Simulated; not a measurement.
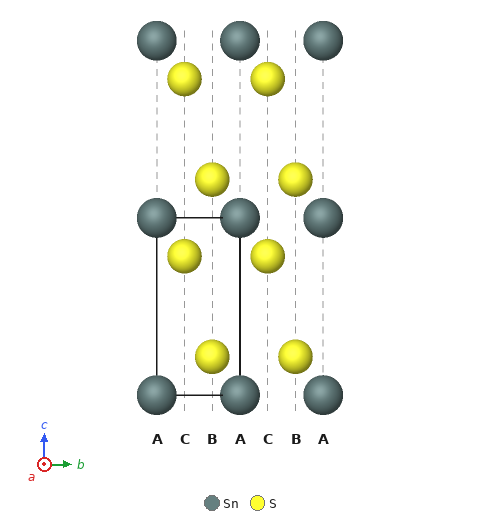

The picture looks along a close-packed row of the hexagonal mesh; c points upwards. The dashed lines mark the three columns A (0, 0), B (1/3, 2/3) and C (2/3, 1/3). The sequence starts with the first layer at or above the cell's origin.

The compound is SnS2 (space group P-3m1, No. 164), taken as the geometry relaxed with DFT PBE, scalar-relativistic, plane waves, PAW.

Question: Give the sequence of layers in one repeat, with element and column.

Answer: Sn(A) – S(B) – S(C) (three layers in 6.83 Å).

Question: How are the S layers alone stacked?

Answer: S layers alone: BC, the hexagonal close-packed type.

Question: Which positions between or in the S layers do the other atoms fill?

Answer: Sn: one octahedral site in each hexagonal cell. One of the two gaps between S layers is empty, 3.87 Å wide.

Question: What short polytype symbol fits?

Answer: Polytype symbol 1T, the symbol of a layered MX2 polytype (number of slabs in the repeat and lattice).

A run of the PBE cell relaxation behind this (3 atoms in its input) took 12 s on 4 threads of Arm Neoverse V1, with a peak memory of 0.42 GiB. The command was `dft run input.yaml --threads 4 --pin off --max-ram 6144MiB --backend cpu --events-out ev --progress --plain --runs-dir out`. The host was shared, and the program was a development build.
